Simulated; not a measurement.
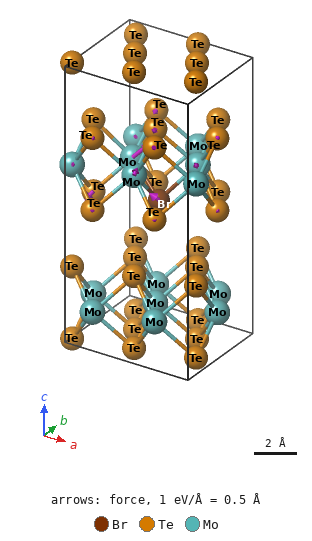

Starting geometry of a defect cell of composition Te27Mo14Br with the computed forces as purple arrows. The picture is a ball-and-stick view of the cell of the calculation (origin shifted), seen slightly off an axis.

Case: Br on a Te site (f), charge +0, atoms relaxed at the host's cell.

Computed with an electronic-structure code, DFT LDA, scalar-relativistic, plane waves, PAW. Settings: plane-wave cutoff 420 eV; k-point mesh 2 × 2 × 2; occupations gaussian; smearing width 0.01 eV; collinear spin; atoms relaxed in a fixed cell; force threshold 0.025 eV/Å; at most 45 steps.

> Is this structure relaxed? If not, where do the atoms go?

It isn't relaxed: the largest force vector, on a Mo atom, is 2.38 eV/Å. The final displacements follow the starting forces only in part (cosine between the two patterns 0.73). The largest move is that of the Br atom, 0.21 Å roughly along [−2 −2 1]. By element the largest moves are Br 0.21 Å, Mo 0.16 Å, Te 0.04 Å. The cell doesn't change. Some distances before and after: Br–Mo 2.747 → 2.565 Å, Mo–Te 2.548 → 2.701 Å, Br–Mo 2.690 → 2.563 Å, Mo–Te 2.804 → 2.692 Å. Bond angles that change, for instance: Br–Mo–Te 128.1° → 136.4°, Te–Mo–Te 131.8° → 137.6°, Br–Mo–Te 77.1° → 82.3°. The energy falls by 0.386 eV per cell of the calculation in 4 geometry steps. Largest force component: 1.5 eV/Å at the start, 0.02 eV/Å at the end. The program noted that the starting moments weren't kept. The run took 32 min on 4 threads of Arm Neoverse V1, with other jobs on the host, peak memory 5.7 GiB.
